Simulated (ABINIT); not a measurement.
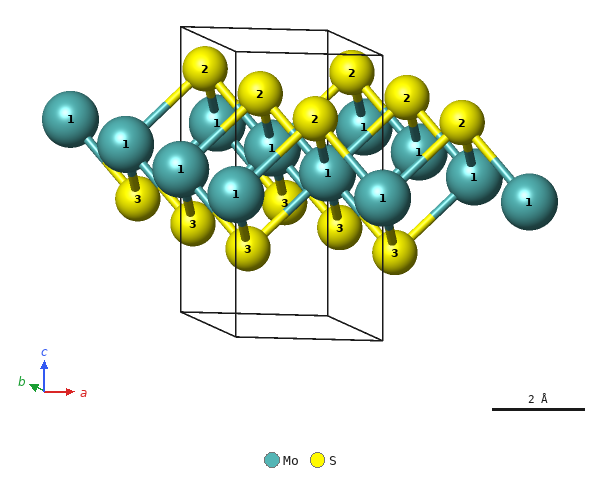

Fig. 1: The structure as given in the input (ball-and-stick view of the cell of the calculation, repeated 2 × 3 × 1, seen slightly off an axis; atoms are numbered from 1 in the order of the input). An atom can appear more than once, as a periodic image. Near neighbours in the periodic cell (some may lie outside the picture): Mo has 6 S at 2.42 Å; S has 3 Mo at 2.42 Å.

Single-point calculation of MoS$_{2}$

System: MoS$_{2}$ (3 atoms in the cell).
Method: Kohn-Sham DFT of a periodic cell, PBE0, SG15 NC PBE v1.2, no spin polarisation (ABINIT 10.8.3).

The structure derives from a Materials Project entry. The run did not end well.

### Input
```
# Pseudopotentials
pp_dirpath "./"
pseudos "Mo_ONCV_PBE-1.2.upf, S_ONCV_PBE-1.2.upf"

# Structure
acell 3.2274645616 3.2274645615 6.31247342 Angstrom
rprim
     1.0000000000     0.0000000000     0.0000000000
    -0.5000000000     0.8660254038     0.0000000000
     0.0000000000     0.0000000000     1.0000000000
ntypat 2
znucl 42 16
natom 3
typat 1 2 2
xred
     0.0000000000     0.0000000000     0.5000000000
     0.6666666667     0.3333333333     0.7446806800
     0.3333333333     0.6666666667     0.2553193200

# Plane-wave basis
ecut 22.0

# k points
kptopt 1
ngkpt 4 4 2
nshiftk 1
shiftk 0.0 0.0 0.0

# Exchange and correlation
ixc 41
hyb_mixing 0.35

# Bands and occupations
nband 17
occopt 3
tsmear 0.05 eV

# SCF cycle
nstep 60
toldfe 1.0e-7

# Output
iomode 3
prtwf 0
prteig 0
prtebands 0
enunit 1
prtden 1
prtvha 1
prtvclmb 1
prtpot 1
prtelf 1
```

Command:
```bash
mpirun --bind-to none -np 4 abinit run.abi > log 2>&1
```

### Output
```
.Version 10.8.3 of ABINIT
 Symmetries : space group P-3 m 1 (#164); Bravais hP (primitive hexag.)
================================================================================
 Values of the parameters that define the memory need of the present run
     intxc =       0    ionmov =       0      iscf =       7    lmnmax =       6
     lnmax =       6     mgfft =      54  mpssoang =       3    mqgrid =    3001
     natom =       3  nloc_mem =       1    nspden =       1   nspinor =       1
    nsppol =       1      nsym =      12    n1xccc =       0    ntypat =       2
    occopt =       3   xclevel =       2
       mpw =        1934          nfft =       39366          nkpt =           8
================================================================================
================================================================================

--------------------------------------------------------------------------------
------------- Echo of variables that govern the present computation ------------
--------------------------------------------------------------------------------
 -outvars: echo values of preprocessed input variables --------
            acell      6.0990241025E+00  6.0990241023E+00  1.1928845941E+01 Bohr
              amu      9.59400000E+01  3.20660000E+01
             ecut      2.20000000E+01 Hartree
           enunit           1
   hyb_mixing          3.5000000000E-01
              ixc          41
         kptrlatt        4    0    0      0    4    0      0    0    2
          kptrlen      2.38576919E+01
            natom           3
            nband          17
          nbandhf          17
            ngfft          27      27      54
             nkpt           8
           nkpthf          32
            nstep          60
             nsym          12
           ntypat           2
           occopt           3
        prtebands           0
           prteig           0
           prtelf           1
           prtpot           1
         prtvclmb           1
           prtvha           1
            prtwf           0
            rprim      1.0000000000E+00  0.0000000000E+00  0.0000000000E+00
                      -5.0000000000E-01  8.6602540380E-01  0.0000000000E+00
                       0.0000000000E+00  0.0000000000E+00  1.0000000000E+00
          spgroup         164
           toldfe      1.00000000E-07 Hartree
           tsmear      1.83746611E-03 Hartree
            typat      1  2  2
          usefock           1
           xangst      0.0000000000E+00  0.0000000000E+00  3.1562367100E+00
                       1.6137322808E+00  9.3168876671E-01  4.7007769989E+00
                       3.3332820768E-11  1.8633775334E+00  1.6116964211E+00
            xcart      0.0000000000E+00  0.0000000000E+00  5.9644229704E+00
                       3.0495120513E+00  1.7606366037E+00  8.8831811069E+00
                       6.2989902255E-11  3.5212732073E+00  3.0456648340E+00
             xred      0.0000000000E+00  0.0000000000E+00  5.0000000000E-01
                       6.6666666667E-01  3.3333333333E-01  7.4468068000E-01
                       3.3333333333E-01  6.6666666667E-01  2.5531932000E-01
            znucl       42.00000   16.00000

================================================================================

 chkinp: Checking input parameters for consistency.

================================================================================
== DATASET  1 ==================================================================

--- !DatasetInfo
iteration_state: {dtset: 1, }
dimensions: {natom: 3, nkpt: 8, mband: 17, nsppol: 1, nspinor: 1, nspden: 1, mpw: 1934, }
cutoff_energies: {ecut:  22.0, pawecutdg:  -1.0, }
electrons: {nelect:   2.60000000E+01, charge:   0.00000000E+00, occopt:   3.00000000E+00, tsmear:   1.83746611E-03, }
meta: {optdriver: 0, ionmov: 0, optcell: 0, iscf: 7, paral_kgb: 0, }
...

 Exchange-correlation functional for the present dataset will be:
  PBE0 with alpha=0.25

 Real(R)+Recip(G) space primitive vectors, cartesian coordinates (Bohr,Bohr^-1):
 R(1)=  6.0990241  0.0000000  0.0000000  G(1)=  0.1639607  0.0946627  0.0000000
 R(2)= -3.0495121  5.2819098  0.0000000  G(2)=  0.0000000  0.1893255  0.0000000
 R(3)=  0.0000000  0.0000000 11.9288459  G(3)=  0.0000000  0.0000000  0.0838304
 Unit cell volume ucvol=  3.8428175E+02 bohr^3
 Angles (23,13,12)=  9.00000000E+01  9.00000000E+01  1.20000000E+02 degrees

 getcut: wavevector=  0.0000  0.0000  0.0000  ngfft=  27  27  54
         ecut(hartree)=     22.000   => boxcut(ratio)=   2.02099

--- Pseudopotential description ------------------------------------------------
- pspini: atom type   1  psp file is ./Mo_ONCV_PBE-1.2.upf
12 -101130 2 -1 602                           pspcod,pspxc,lmax,lloc,mmax
     nproj     2     2     2

- pspini: atom type   2  psp file is ./S_ONCV_PBE-1.2.upf
12 -101130 1 -1 602                           pspcod,pspxc,lmax,lloc,mmax
     nproj     2     2     0

   5.42554789E+02                                ecore*ucvol(ha*bohr**3)
--------------------------------------------------------------------------------

================================================================================

--- !BeginCycle
iteration_state: {dtset: 1, }
solver: {iscf: 7, nstep: 60, nline: 4, wfoptalg: 0, }
tolerances: {toldfe: 1.00E-07, }
...

     iter   Etot(hartree)      deltaE(h)  residm     vres2
 ETOT  1  -84.584975659031    -8.458E+01 4.851E-02 8.966E+02
 ETOT  2  -88.526342102648    -3.941E+00 4.063E-03 2.617E+03
 ETOT  3  -88.748794235384    -2.225E-01 2.918E-03 1.789E+03
 ETOT  4  -88.786075971405    -3.728E-02 2.292E-04 1.577E+03
 ETOT  5  -88.634765938470     1.513E-01 2.320E-04 2.535E+03
 ETOT  6  -88.551133214449     8.363E-02 6.518E-05 2.988E+03
 ETOT  7  -88.929171427414    -3.780E-01 2.100E-03 3.650E+02
 ETOT  8  -89.001414080036    -7.224E-02 4.256E-04 1.081E+02
 ETOT  9  -89.003567061671    -2.153E-03 7.016E-05 1.422E+02
 ETOT 10  -89.007308303446    -3.741E-03 2.416E-04 8.251E+01
 ETOT 11  -88.943766929422     6.354E-02 6.431E-04 5.393E+02
 ETOT 12  -88.701557764401     2.422E-01 1.114E-03 2.010E+03
 ETOT 13  -88.631508596704     7.005E-02 5.610E-04 2.298E+03
 ETOT 14  -88.574431781035     5.708E-02 3.470E-04 2.432E+03
 ETOT 15  -87.893162724240     6.813E-01 1.276E-03 6.292E+03
 ETOT 16  -88.007294865089    -1.141E-01 2.202E-04 5.173E+03
 ETOT 17  -88.918909347951    -9.116E-01 7.245E-03 1.897E+01
 ETOT 18  -88.764824886939     1.541E-01 4.167E-03 1.947E+03
 ETOT 19  -88.333556739334     4.313E-01 2.902E-03 5.181E+03
 ETOT 20  -88.108902772558     2.247E-01 4.589E-04 6.620E+03
 ETOT 21  -88.427365020939    -3.185E-01 7.759E-04 3.924E+03
 ETOT 22  -88.521603255002    -9.424E-02 8.618E-05 3.259E+03
 ETOT 23  -88.849334430820    -3.277E-01 1.459E-03 8.653E+02
 ETOT 24  -88.967609253538    -1.183E-01 4.230E-04 3.308E+02
 ETOT 25  -88.980327173440    -1.272E-02 1.929E-05 3.248E+02
 ETOT 26  -89.025120278667    -4.479E-02 2.232E-04 3.848E+01
 ETOT 27  -89.036728930240    -1.161E-02 7.502E-05 3.478E+00
 ETOT 28  -88.981310501310     5.542E-02 6.314E-04 3.513E+02
 ETOT 29  -88.952851426191     2.846E-02 9.466E-05 5.499E+02
 ETOT 30  -88.965311252363    -1.246E-02 1.938E-05 4.555E+02
 ETOT 31  -88.955043862932     1.027E-02 1.052E-05 5.249E+02
 ETOT 32  -88.980244624030    -2.520E-02 2.595E-05 3.428E+02
 ETOT 33  -88.895984155481     8.426E-02 1.024E-04 8.542E+02
 ETOT 34  -88.992104755368    -9.612E-02 4.286E-04 1.779E+02
 ETOT 35  -89.028117578940    -3.601E-02 5.320E-04 2.729E+01
 ETOT 36  -89.028994233404    -8.767E-04 5.507E-05 4.960E+01
 ETOT 37  -89.023651376079     5.343E-03 1.558E-05 8.438E+01
 ETOT 38  -89.004112787842     1.954E-02 1.207E-04 2.305E+02
 ETOT 39  -89.000304195601     3.809E-03 8.514E-06 2.406E+02
 ETOT 40  -89.007155364382    -6.851E-03 8.310E-06 1.820E+02
 ETOT 41  -89.000496612231     6.659E-03 4.717E-06 2.259E+02
 ETOT 42  -88.957584628029     4.291E-02 1.037E-04 5.118E+02
 ETOT 43  -88.984824475177    -2.724E-02 5.999E-05 2.858E+02
 ETOT 44  -89.032526894778    -4.770E-02 4.187E-04 3.924E+00
 ETOT 45  -88.991571595148     4.096E-02 6.401E-04 3.351E+02
 ETOT 46  -89.026063540674    -3.449E-02 2.295E-04 6.755E+01
 ETOT 47  -89.037614444760    -1.155E-02 6.629E-05 2.307E+00
 ETOT 48  -89.039112556385    -1.498E-03 9.420E-06 6.581E-02
 ETOT 49  -89.038993024053     1.195E-04 6.003E-06 1.821E+00
 ETOT 50  -89.010810332730     2.818E-02 3.137E-04 1.995E+02
 ETOT 51  -88.996197245539     1.461E-02 4.178E-05 2.877E+02
 ETOT 52  -88.980378173237     1.582E-02 2.136E-05 3.845E+02
 ETOT 53  -88.978336378702     2.042E-03 2.013E-06 3.862E+02
 ETOT 54  -88.992217246269    -1.388E-02 1.048E-05 2.864E+02
 ETOT 55  -89.003571372683    -1.135E-02 8.161E-06 2.163E+02
 ETOT 56  -89.025918727937    -2.235E-02 6.791E-04 7.075E+01
 ETOT 57  -89.019063065811     6.856E-03 1.002E-04 1.448E+02
 ETOT 58  -89.037283338880    -1.822E-02 1.897E-04 6.126E-01
 ETOT 59  -89.039089006265    -1.806E-03 3.231E-06 4.160E-01
 ETOT 60  -89.027723698393     1.137E-02 1.209E-04 8.326E+01

 Compute ELF
--------------------------------------------------------------------------------

 Compute kinetic energy density

 Compute gradient of the electron density
 Electron Localization Function (ELF) [min:0;max:1]
)     Maximum=    9.5248E-01  at reduced coord.    0.6667    0.3333    0.8889
)     Minimum=    5.4440E-07  at reduced coord.    0.3333    0.6667    0.2593
   Integrated=    1.4737E+02

--------------------------------------------------------------------------------
 End of ELF section

 Cartesian components of stress tensor (hartree/bohr^3)
  sigma(1 1)= -4.97897555E-05  sigma(3 2)=  0.00000000E+00
  sigma(2 2)= -4.97897554E-05  sigma(3 1)=  0.00000000E+00
  sigma(3 3)= -4.99533474E-04  sigma(2 1)= -6.48332738E-14

 scprqt:  WARNING -
  nstep=   60 was not enough SCF cycles to converge;
  maximum energy difference=  1.137E-02 exceeds toldfe=  1.000E-07

--- !ResultsGS
iteration_state: {dtset: 1, }
comment   : Summary of ground state results
lattice_vectors:
- [  6.0990241,   0.0000000,   0.0000000, ]
- [ -3.0495121,   5.2819098,   0.0000000, ]
- [  0.0000000,   0.0000000,  11.9288459, ]
lattice_lengths: [   6.09902,    6.09902,   11.92885, ]
lattice_angles: [ 90.000,  90.000, 120.000, ] # degrees, (23, 13, 12)
lattice_volume:   3.8428175E+02
convergence: {deltae:  1.137E-02, res2:  8.326E+01, residm:  1.209E-04, diffor: null, }
etotal    :  -8.90277237E+01
entropy   :   0.00000000E+00
fermie    :   2.99997864E-01
cartesian_stress_tensor: # hartree/bohr^3
- [ -4.97897555E-05,  -6.48332738E-14,   0.00000000E+00, ]
- [ -6.48332738E-14,  -4.97897554E-05,   0.00000000E+00, ]
- [  0.00000000E+00,   0.00000000E+00,  -4.99533474E-04, ]
pressure_GPa:   5.8755E+00
xred      :
- [  0.0000E+00,   0.0000E+00,   5.0000E-01, Mo]
- [  6.6667E-01,   3.3333E-01,   7.4468E-01,  S]
- [  3.3333E-01,   6.6667E-01,   2.5532E-01,  S]
cartesian_forces: # hartree/bohr
- [ -1.72456203E-31,   3.48015105E-26,  -0.00000000E+00, ]
- [  4.52084452E-26,  -9.57039299E-26,  -3.13465879E-02, ]
- [ -4.52082727E-26,   6.09024194E-26,   3.13465879E-02, ]
force_length_stats: {min:   3.48015105E-26, max:   3.13465879E-02, mean:   2.08977253E-02, }
...

 Integrated electronic density in atomic spheres:
 ------------------------------------------------
 Atom  Sphere_radius  Integrated_density
    1        2.00000         10.54159078
    2        2.00000          3.86752252
    3        2.00000          3.86752252
================================================================================

 ----iterations are completed or convergence reached----

 Mean square residual over all n,k,spin=   53.187E-06; max=  12.094E-05
 reduced coordinates (array xred) for    3 atoms
       0.000000000000      0.000000000000      0.500000000000
       0.666666666667      0.333333333333      0.744680680000
       0.333333333333      0.666666666667      0.255319320000
 rms dE/dt=  1.7627E-01; max dE/dt=  3.7393E-01; dE/dt below (all hartree)
    1       0.000000000000     -0.000000000000      0.000000000000
    2      -0.000000000000      0.000000000000      0.373928617716
    3       0.000000000000     -0.000000000000     -0.373928617716

 cartesian coordinates (angstrom) at end:
    1      0.00000000000000     0.00000000000000     3.15623671000000
    2      1.61373228081667     0.93168876670774     4.70077699888753
    3      0.00000000003333     1.86337753341549     1.61169642111247

 cartesian forces (hartree/bohr) at end:
    1     -0.00000000000000     0.00000000000000    -0.00000000000000
    2      0.00000000000000    -0.00000000000000    -0.03134658789032
    3     -0.00000000000000     0.00000000000000     0.03134658789032
 frms,max,avg= 1.4776923E-02 3.1346588E-02   0.000E+00  0.000E+00  0.000E+00 h/b

 cartesian forces (eV/Angstrom) at end:
    1     -0.00000000000000     0.00000000000000    -0.00000000000000
    2      0.00000000000000    -0.00000000000000    -1.61190635874169
    3     -0.00000000000000     0.00000000000000     1.61190635874169
 frms,max,avg= 7.5985994E-01 1.6119064E+00   0.000E+00  0.000E+00  0.000E+00 e/A
 length scales=  6.099024102497  6.099024102308 11.928845940872 bohr
              =  3.227464561600  3.227464561500  6.312473420000 angstroms
 Fermi (or HOMO) energy (eV) =   8.16336   Average Vxc (eV)=  -7.27557
 Eigenvalues (   eV  ) for nkpt=   8  k points:
 kpt#   1, nband= 17, wtk=  0.03125, kpt=  0.0000  0.0000  0.0000 (reduced coord)
 -60.63281  -32.36586  -32.35930  -32.35758   -9.44266   -7.67523   -0.25094    2.72577
   2.72774    5.47627    6.36220    6.36902    6.40896    7.48025    7.48102   12.98164
  12.98179
 prteigrs : prtvol=0 or 1, do not print more k-points.

--- !EnergyTerms
iteration_state     : {dtset: 1, }
comment             : Components of total free energy in Hartree
kinetic             :  2.90300749840968E+01
hartree             :  2.97864704152604E+01
xc                  : -8.41261419581166E+00
Ewald energy        : -5.70820386250769E+01
psp_core            :  1.41186717263295E+00
local_psp           : -8.95483888531150E+01
non_local_psp+x     :  5.78734721005997E+00
internal            : -8.90272818919534E+01
'-kT*entropy'       : -4.41806439809246E-04
total_energy        : -8.90277236983932E+01
...

--- !EnergyTermsDC
iteration_state     : {dtset: 1, }
comment             : '"Double-counting" decomposition of free energy'
band_energy         : -1.10073531536709E+01
Ewald energy        : -5.70820386250769E+01
psp_core            :  1.41186717263295E+00
xc_dc               : -2.33951448253415E+01
internal            : -9.00726694314563E+01
'-kT*entropy'       : -4.41806439809246E-04
total_energy_dc     : -9.00731112378961E+01
...

 Cartesian components of stress tensor (hartree/bohr^3)
  sigma(1 1)= -4.97897555E-05  sigma(3 2)=  0.00000000E+00
  sigma(2 2)= -4.97897554E-05  sigma(3 1)=  0.00000000E+00
  sigma(3 3)= -4.99533474E-04  sigma(2 1)= -6.48332738E-14

-Cartesian components of stress tensor (GPa)         [Pressure=  5.8755E+00 GPa]
- sigma(1 1)= -1.46486518E+00  sigma(3 2)=  0.00000000E+00
- sigma(2 2)= -1.46486518E+00  sigma(3 1)=  0.00000000E+00
- sigma(3 3)= -1.46967822E+01  sigma(2 1)= -1.90746077E-09

== END DATASET(S) ==============================================================
================================================================================

 -outvars: echo values of variables after computation  --------
            acell      6.0990241025E+00  6.0990241023E+00  1.1928845941E+01 Bohr
           etotal     -8.9027723698E+01
            fcart     -1.7245620326E-31  3.4801510512E-26 -0.0000000000E+00
                       4.5208445175E-26 -9.5703929880E-26 -3.1346587890E-02
                      -4.5208272719E-26  6.0902419369E-26  3.1346587890E-02
            rprim      1.0000000000E+00  0.0000000000E+00  0.0000000000E+00
                      -5.0000000000E-01  8.6602540380E-01  0.0000000000E+00
                       0.0000000000E+00  0.0000000000E+00  1.0000000000E+00
           strten     -4.9789755494E-05 -4.9789755399E-05 -4.9953347364E-04
                       0.0000000000E+00  0.0000000000E+00 -6.4833273820E-14
           xangst      0.0000000000E+00  0.0000000000E+00  3.1562367100E+00
                       1.6137322808E+00  9.3168876671E-01  4.7007769989E+00
                       3.3332820768E-11  1.8633775334E+00  1.6116964211E+00
             xred      0.0000000000E+00  0.0000000000E+00  5.0000000000E-01
                       6.6666666667E-01  3.3333333333E-01  7.4468068000E-01
                       3.3333333333E-01  6.6666666667E-01  2.5531932000E-01
 Calculation completed.
```

### Outcome

```tsv
quantity	value
outcome	not converged
space group (tolerance 0.01 Å)	P-3m1 (164)
electrons treated	26
free energy	−2422.5678 eV
Fermi energy	8.163 eV
gap on the k-point mesh	none (metallic)
pressure	5.88 GPa
largest force (length of the vector)	1.612 eV/Å
hardware	4 threads of Arm Neoverse V1, 24 GiB of memory available, shared host
wall time	21 min (CPU time 84 min)
peak memory	0.32 GiB
```

### Diagnosis

The run did not converge. Its last values aren't those of a finished run. Notes on the run: was not enough SCF cycles. Points of doubt noted for this run: coarse exchange mesh.
